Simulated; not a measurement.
**Run report: Ga26Sb27, geometry relaxation (part 4 of 4)**

The same run, continued: Ga26Sb27 (defect cell, 53 atoms in the cell); DFT PBE, scalar-relativistic, plane waves, PAW, spin-polarised; cutoff 420 eV, 1×1×1 k-mesh, Gaussian smearing of 0.05 eV, collinear spins. The structure derives from an entry of the Crystallography Open Database.

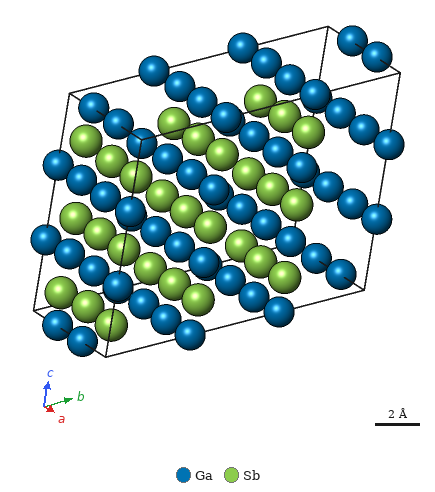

*The geometry at step 4 of the log (spheres-only view of the cell of the calculation, seen slightly off an axis).*

### Trajectory as extended XYZ, continued
```
53
Lattice="0.0000 9.1770 9.1770 9.1770 0.0000 9.1770 9.1770 9.1770 0.0000" Properties=species:S:1:pos:R:3:forces:R:3 step=4 energy=-273431.38285
Ga    3.0156    3.0106    0.0401   -0.0163   0.0036  -0.0049
Ga    6.1608    6.1657    0.0376    0.0002  -0.0008  -0.0117
Ga    3.0148    0.0430    3.0123   -0.0124  -0.0009  -0.0068
Ga    6.1164    3.0636    3.0644   -0.0009   0.0079   0.0111
Ga    9.1327    6.1751    3.0070    0.0100  -0.0040  -0.0060
Ga    6.1696    0.0387    6.1654   -0.0189  -0.0256  -0.0104
Ga    9.1377    3.0150    6.1663    0.0156   0.0050  -0.0137
Ga   12.2340    6.1155    6.1115   -0.0036   0.0090   0.0065
Ga    0.0413    3.0051    3.0115   -0.0045  -0.0011  -0.0145
Ga    3.0603    6.1153    3.0640    0.0019  -0.0035   0.0109
Ga    6.1635    9.1361    3.0106    0.0007   0.0041  -0.0113
Ga    3.0603    3.0598    6.1207    0.0124   0.0112  -0.0022
Ga    6.1174    6.1191    6.1207   -0.0131  -0.0107  -0.0071
Ga    9.1765    9.1774    6.1105   -0.0001   0.0002   0.0052
Ga    6.1718    3.0097    9.1361   -0.0169  -0.0007   0.0125
Ga    9.1769    6.1084    9.1798    0.0040   0.0017   0.0030
Ga   12.2451    9.1745    9.1775    0.0010   0.0081  -0.0022
Ga    0.0351    6.1577    6.1633   -0.0121  -0.0021  -0.0154
Ga    3.0090    9.1379    6.1673    0.0045   0.0175  -0.0203
Ga    6.1150   12.2380    6.1097    0.0031  -0.0046   0.0008
Ga    3.0075    6.1680    9.1365    0.0051  -0.0079   0.0051
Ga    6.1054    9.1808    9.1781    0.0089  -0.0067  -0.0016
Ga    9.1752   12.2471    9.1792   -0.0020  -0.0021   0.0021
Ga    6.1128    6.1136   12.2336    0.0067  -0.0019   0.0000
Ga    9.1756    9.1771   12.2479    0.0020  -0.0009   0.0004
Ga   12.2371   12.2384   12.2336   -0.0025  -0.0025  -0.0024
Sb    1.3898    1.3863    1.3827    0.0427   0.0245   0.0395
Sb    4.5878    4.5892    1.5239    0.0016  -0.0014   0.0326
Sb    7.7831    7.7926    1.3767   -0.0264  -0.0277   0.0477
Sb    4.5902    1.5237    4.5926   -0.0012   0.0351  -0.0107
Sb    7.6554    4.5963    4.5875   -0.0371  -0.0124   0.0036
Sb   10.7042    7.6507    4.5718    0.0117  -0.0046   0.0074
Sb    7.7888    1.3880    7.7807   -0.0144   0.0374  -0.0146
Sb   10.7078    4.5767    7.6481    0.0064   0.0008  -0.0083
Sb   13.7751    7.6467    7.6410   -0.0029  -0.0098  -0.0053
Sb    1.5214    4.5815    4.5866    0.0412   0.0123   0.0076
Sb    4.5880    7.6551    4.5908   -0.0023  -0.0396  -0.0049
Sb    7.6464   10.7036    4.5729   -0.0076   0.0049   0.0062
Sb    4.5899    4.5884    7.6573   -0.0053   0.0028  -0.0425
Sb    7.6482    7.6499    7.6522    0.0044   0.0092   0.0047
Sb   10.7040   10.7060    7.6511   -0.0044  -0.0081   0.0041
Sb    7.6482    4.5716   10.7075   -0.0010   0.0081   0.0049
Sb   10.7056    7.6484   10.7081   -0.0053  -0.0003  -0.0030
Sb   13.7795   10.7080   10.7030   -0.0061   0.0007   0.0082
Sb    1.3859    7.7813    7.7751    0.0310  -0.0269  -0.0027
Sb    4.5762   10.7089    7.6412   -0.0019  -0.0027   0.0070
Sb    7.6411   13.7742    7.6453    0.0001   0.0034  -0.0022
Sb    4.5732    7.6460   10.7047    0.0002   0.0094   0.0002
Sb    7.6466   10.7066   10.7080    0.0022  -0.0008  -0.0038
Sb   10.7042   13.7830   10.7073   -0.0010  -0.0061  -0.0009
Sb    7.6433    7.6416   13.7743    0.0025  -0.0021   0.0009
Sb   10.7076   10.7098   13.7767   -0.0016   0.0027  -0.0005
Sb   13.7621   13.7652   13.7608    0.0016  -0.0008  -0.0023
```

### Key numbers

| quantity | value |
| --- | --- |
| outcome | converged |
| electrons treated | 743 |
| free energy | −273431.3829 eV |
| Fermi energy | 7.736 eV |
| net moment of the cell | 2.16 μB |
| integrated absolute moment | 2.20 μB |
| final volume | 1545.72 Å³ |
| largest force (length of the vector) at the end | 0.063 eV/Å |
| wall time | 71 s (CPU time 9 min) |
| peak memory | 3.7 GiB |

### Remarks

The k-point mesh may be coarse for a cell of this size, so the results may not be converged.

Hardware: 8 threads of Arm Neoverse V2. The host was shared with other jobs. The program was a development build.
